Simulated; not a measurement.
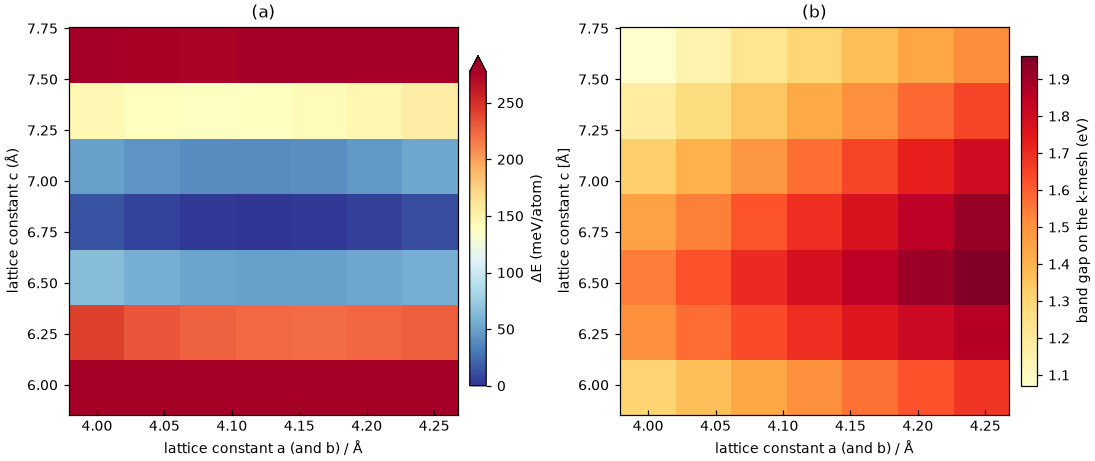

SrC2 (I4/mmm, No. 139; 3 atoms in the cell). 
- The energy is mapped over the lattice constants a and c of the conventional cell.
- First axis: lattice constant a (and b). Second axis: lattice constant c.
- Nothing is relaxed (fractional coordinates fixed).
- The grid has 7 × 7 points.
- Energies: meV/atom, counted from the lowest grid point.
- Computed with an electronic-structure code, DFT PBE, scalar-relativistic, plane waves, PAW. Settings: cutoff 520 eV, k-mesh 10×10×10, gaussian smearing 0.05 eV, no spin polarisation.

Panel (a) is the energy; panel (b) is the computed band gap on the k-mesh, in eV.

Drawn: one coloured cell a grid point, one colour for all values above the top of the scale.

> How does the band gap on the k-mesh vary over the map, and what is it at the lowest grid point?

It runs from 1.07 eV at lattice constant a (and b) = 4.000 Å, lattice constant c = 7.622 Å to 1.96 eV at lattice constant a (and b) = 4.247 Å, lattice constant c = 6.533 Å. At the lowest grid point, lattice constant a (and b) = 4.123 Å, lattice constant c = 6.805 Å, it is 1.70 eV.

Cost: the run behind this (3 atoms in its input) took 4.4 min (wall time) on one thread of Arm Neoverse V2. Launch command: `dft run input.yaml --threads 1 --pin off --max-ram 2048MiB --backend cpu --events-out ev --progress --plain --runs-dir out`. The host was shared, and the program was a development build.
